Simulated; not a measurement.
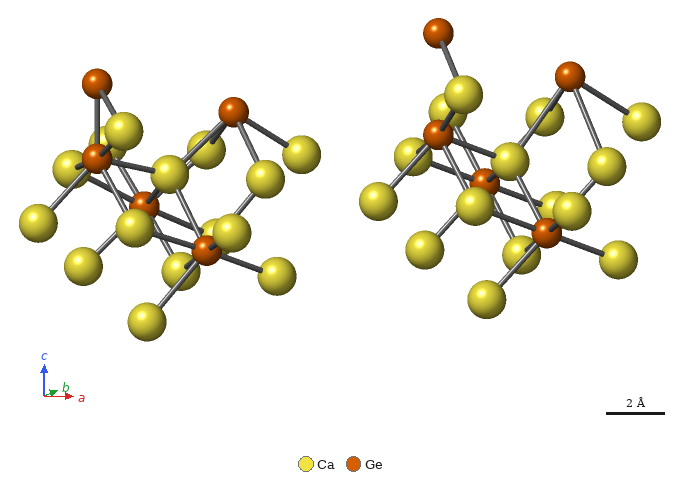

Two geometries of an interface cell of composition Ca$_{2}$Ge, drawn at one scale. One is the start of a relaxation, the other its converged end. The picture is a ball-and-stick view of the atoms within 5.8 Å of the atom that moves most (axes of the cell of the calculation (origin shifted)), seen slightly off an axis.

All numbers below come from DFT PBE, scalar-relativistic, plane waves, PAW. Set-up: plane-wave cutoff 420 eV; k-point mesh 4 × 4 × 2; occupations gaussian; smearing width 0.05 eV; no spin polarisation; cell relaxed at fixed a, b, alpha, beta, gamma; force threshold 0.02 eV/Å; at most 60 steps.

Which geometry has the lower energy?

Answer. The left one is the relaxed one. Case: symmetric tilt boundary Sigma 5 (3 1 0), mirror between planes, shift [0, 0]. The largest moves relative to the cell, 0.60 Å, are those of Ca atoms. By element the largest moves are Ca 0.60 Å, Ge 0.35 Å. The volume changes by −8.9 %, with a unchanged at 7.206 Å, b unchanged at 11.393 Å, c 23.086 → 21.029 Å (−8.9 %). Near-neighbour distances that change, for instance: Ge–Ge 3.568 → 2.629 Å, Ca–Ge 3.618 → 3.153 Å, Ca–Ge 3.409 → 3.077 Å, Ca–Ge 3.409 → 3.146 Å. Bond angles that change, for instance: Ge–Ca–Ge 102.9° → 123.7°, Ge–Ca–Ge 109.5° → 101.0°, Ge–Ca–Ge 110.6° → 105.2°. Over 6 accepted moves (7 points after the start) the energy falls by 6.348 eV per cell of the calculation. Largest force component: 0.96 eV/Å at the start, 0.0044 eV/Å at the end. Pressure: −1.63 GPa at the start and 0.12 GPa at the end. At 1 point the geometry stayed and the basis and grid were re-selected for the new cell (energy shift of 9.3 meV per cell of the calculation at most each time). Cost: 65 min on 8 threads of Arm Neoverse N1 (shared host), peak memory 14 GiB.
